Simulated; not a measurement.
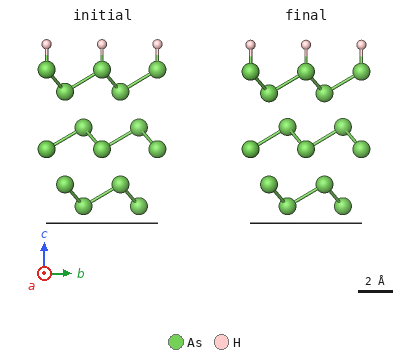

The structure of a slab of composition As$_{6}$H (cut from the R-3m phase) before (left) and after (right) a constrained relaxation, at one scale.

Style: ball-and-stick. Shown: the 2 × 2 repeat of the cell, outlined in the plane, without the vacuum, along the a axis.

Case: H put at a top As site. The slab is the (0 0 1) face of As with H on it. 3 atoms are held fixed.

Computed with DFT PBE+D3(BJ), scalar-relativistic, plane waves, PAW. Set-up: plane-wave cutoff 420 eV; k-point mesh 9 × 9 × 1; occupations gaussian; smearing width 0.1 eV; no spin polarisation; dipole correction; atoms relaxed in a fixed cell; force threshold 0.03 eV/Å; at most 70 steps.

Summarise the run.

The energy falls by 66.3 meV per cell of the calculation in 3 geometry steps. Largest force component left free by the constraints: 1.5 eV/Å at the start, 0.017 eV/Å at the end. An As atom moves most: 0.12 Å along the normal (−c). By element the largest moves are As 0.12 Å, H 0.03 Å. The cell doesn't change. Some distances before and after: As–H 1.500 → 1.589 Å, As–As 2.534 → 2.551 Å, As–As 2.545 → 2.532 Å.

Limits of the set-up: the periodic images lie only 3.8 Å apart, so the values are limited by the cell's size.

Timing: the PBE+D3(BJ) relaxation behind this (7 atoms in its input) took 77 s of wall time on one thread (processor not recorded). The program was a development build.
